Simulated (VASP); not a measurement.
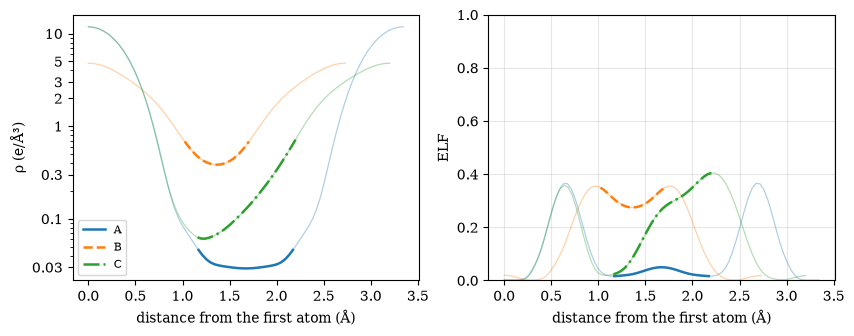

Figure. NaAu2. Valence pseudo-density and ELF along straight lines between neighbouring atoms. Thin, pale parts lie inside the atomic spheres.

Space group Fd-3m; computed pressure about 7 GPa in this cell.

All numbers below come from VASP, Kohn-Sham DFT of a periodic cell, PBE, VASP PAW PBE potentials, recommended.

In a PAW calculation such maps are meaningful between the atoms, not at the nuclei.

```yaml
crystal:
  lattice:
    - [7.72013, 0.00000, 0.00000]
    - [0.00000, 7.72013, 0.00000]
    - [0.00000, 0.00000, 7.72013]
  atoms:
    - { symbol: Na, position: [0.50000, 0.00000, 0.00000] }
    - { symbol: Na, position: [0.00000, 0.50000, 0.00000] }
    - { symbol: Na, position: [0.00000, 0.00000, 0.50000] }
    - { symbol: Na, position: [0.50000, 0.50000, 0.50000] }
    - { symbol: Na, position: [0.75000, 0.25000, 0.25000] }
    - { symbol: Na, position: [0.25000, 0.75000, 0.25000] }
    - { symbol: Na, position: [0.25000, 0.25000, 0.75000] }
    - { symbol: Na, position: [0.75000, 0.75000, 0.75000] }
    - { symbol: Au, position: [0.12500, 0.12500, 0.12500] }
    - { symbol: Au, position: [0.62500, 0.62500, 0.12500] }
    - { symbol: Au, position: [0.62500, 0.12500, 0.62500] }
    - { symbol: Au, position: [0.12500, 0.62500, 0.62500] }
    - { symbol: Au, position: [0.12500, 0.37500, 0.37500] }
    - { symbol: Au, position: [0.62500, 0.87500, 0.37500] }
    - { symbol: Au, position: [0.62500, 0.37500, 0.87500] }
    - { symbol: Au, position: [0.12500, 0.87500, 0.87500] }
    - { symbol: Au, position: [0.37500, 0.37500, 0.12500] }
    - { symbol: Au, position: [0.87500, 0.87500, 0.12500] }
    - { symbol: Au, position: [0.87500, 0.37500, 0.62500] }
    - { symbol: Au, position: [0.37500, 0.87500, 0.62500] }
    - { symbol: Au, position: [0.37500, 0.12500, 0.37500] }
    - { symbol: Au, position: [0.87500, 0.62500, 0.37500] }
    - { symbol: Au, position: [0.87500, 0.12500, 0.87500] }
    - { symbol: Au, position: [0.37500, 0.62500, 0.87500] }
```

Question: Which curve belongs to which contact (Au–Au, Na–Au and Na–Na)? The first atom named is at distance zero.

Answer: Curve A: Na–Na (3.34 Å): ρ at the midpoint is about 0.03 e/Å³; the ELF is about 0.05 at the midpoint: no localised pair shows between them. Curve B: Au–Au (2.73 Å): ρ at the midpoint is about 0.38 e/Å³; the ELF is about 0.25 at the midpoint (no shared electron pair shows on this line). Curve C: Na–Au (3.20 Å): the density is about 0.11 e/Å³ at the midpoint, with its minimum of 0.06 e/Å³ about 1.2 Å from Na; the ELF is about 0.25 at the midpoint; no shared electron pair shows on this line.

The PBE single point behind this (6 atoms in its input) took 2.9 min of wall time on one MPI rank of Intel Xeon Platinum 8175M (Skylake/Cascade Lake). The command was `mpirun -np 1 vasp_std > vasp.out`. The host was shared, so the time is rough.
